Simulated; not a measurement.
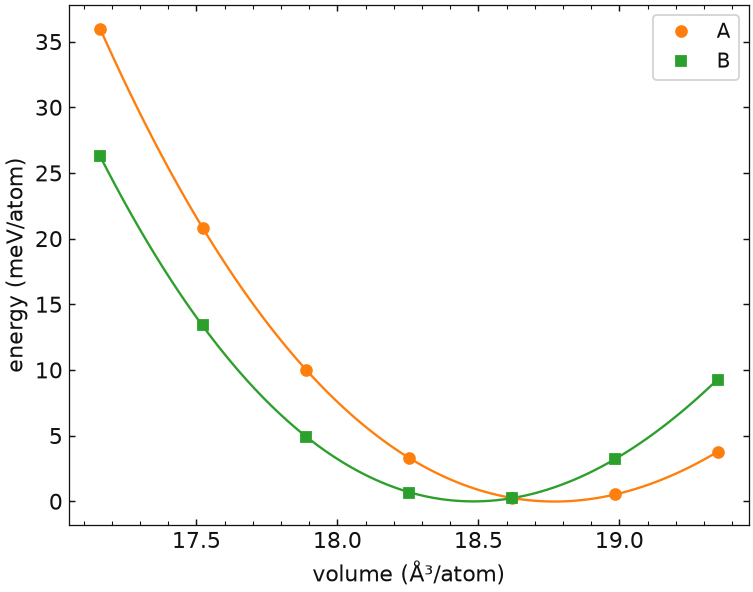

The figure compares two calculations of the energy against volume, each curve from its own zero. The first is for Ge, space group Cmcm (No. 63).

The cell holds 2 atoms.

Method: plane-wave DFT, no spin polarisation; energies at scaled volumes of the given cell, shape and fractions fixed, counted from the fit's minimum, third-order Birch-Murnaghan fit. Level: r2SCAN.

k mesh 10×10×6; occupations Fermi–Dirac; smearing width 0.05 eV; potentials built-in PAW; wave cutoff 500 eV; density cutoff 2000 eV.

In the second, the level changes from r2SCAN to HSE06. The second calculation uses wave cutoff 420.0 eV and k mesh 6×6×4.

### Which of A and B is the second calculation, and what did the change do?

B. The equilibrium volume falls from 18.77 to 18.48 Å³/atom (−1.5 %) and the bulk modulus rises from 71.7 to 78.9 GPa (+10 %).

For both, limits of the calculation: the atomic fractions, and in a volume scan the shape, are frozen while scaling, which makes layered, chain and framework solids too stiff.

V0 and the bulk modulus come from third-order Birch–Murnaghan fits.

Run times: 16 timed runs behind this (inputs of 2 atoms) took 4.8 s to 2.2 min of wall time each (median 15 s), on 2 threads of AMD EPYC 7R13 (Zen 3) or Intel Xeon at 2.7 GHz, plus one NVIDIA H100 GPU for 7 of the runs. The hosts were shared, so the times are rough. The program was a development build.
